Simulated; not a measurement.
# TiSi₂: what the fields show

Input file:

```
crystal:
  lattice:
    - [-1.4670367768, 1.6943352539, 4.1674685307]
    - [1.4670367768, -1.6943352539, 4.1674685307]
    - [1.4670367768, 1.6943352539, -4.1674685307]
  atoms:
    - { symbol: Ti, position: [0.0, 0.0170411542, 0.0170411542] }
    - { symbol: Si, position: [0.3303789149, 0.3158567691, -0.0145221458] }
    - { symbol: Si, position: [0.6696210851, 0.6550989393, -0.0145221458] }
basis:
  ecutwfc: 420
kpoints:
  mp_grid: { grid: [22, 22, 22] }
hamiltonian:
  xc: pbesol
scf:
  occupations: { method: gaussian, width: 0.15 }
output:
  forces: true
  stress: true
  eigenvalues: true
  write_density: true
  write_potential: true
  elf: true
  volumetric_format: npy
```

Launched as:

```sh
dft run input.yaml --threads 2 --pin off --max-ram 5120MiB --backend cpu --events-out ev --progress --plain --runs-dir out
```

Below, planes, directions and counts refer to the conventional cell (a = 3.39 Å, b = 8.33 Å, c = 2.93 Å, α = 90.00°, β = 90.00°, γ = 90.00°).

Space group Imm2; a cell that goes back to a database of computed crystals (as listed there, or changed since), not necessarily the ambient phase; not relaxed (largest force 0.6 eV/Å); computed without spin polarisation.

Level of theory: DFT PBEsol, scalar-relativistic, plane waves, PAW.

In a PAW calculation such maps are meaningful between the atoms, not at the nuclei.

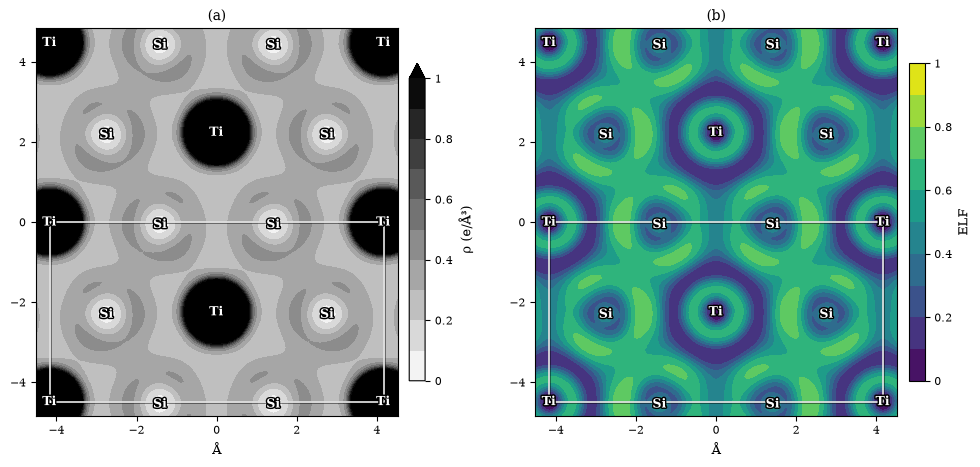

Figure 1. (a) valence charge density (pseudo); (b) electron localisation function on the (101) plane of the conventional cell.

What does the map show?

Answer. Atoms in the plane: Ti and Si. Ti–Si (2.60 Å): ρ at the midpoint is about 0.3 e/Å³; the ELF peaks at about 0.75 in the valence shell of Si, 0.9 Å from its nucleus, and is about 0.35 at the midpoint. Ti–Si (2.70 Å): ρ at the midpoint is about 0.27 e/Å³; the ELF peaks at about 0.75 in the valence shell of Si, 0.9 Å from its nucleus, and is about 0.35 at the midpoint. Ti–Si (2.76 Å): ρ at the midpoint is about 0.27 e/Å³; the ELF peaks at about 0.75 in the valence shell of Si, 0.9 Å from its nucleus, and is about 0.45 at the midpoint. Between the atoms the lowest density in this plane is 0.21 e/Å³. The features right at Ti lie inside the PAW spheres, where the map follows smoothed inner orbitals and isn't to be read closely.

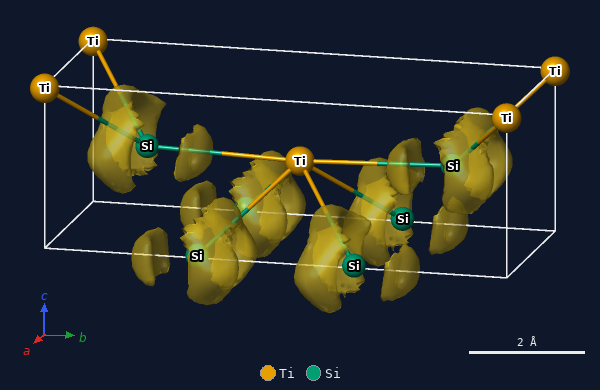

Figure 2. Isosurface of the electron localisation function at 0.7 (yellow), seen slightly off an axis. Only the valence region is drawn (cores and ρ < 0.01 e/Å³ removed). Sticks mark near contacts.

Where are the electrons localised?

Answer. The ELF exceeds this value in four lobes of the valence shell of Si pointing towards Ti (polar bonds) and four regions wrapped around Si (the valence shell of each), counted in one cell of 6 atoms. Regions shared between cells count once. Profiles from the grid: Ti–Ti (2.93 Å): the ELF is about 0.35 at the midpoint.

Does the calculation give a band gap?

Answer. It is gapless in this calculation (a metal or semimetal).

Time and hardware: the PBEsol single point behind this (3 atoms in its input) took 63 s of wall time on 2 threads of Arm Neoverse V2, with a peak memory of 1.2 GiB. The host was shared, so the time is rough. The program was a development build.
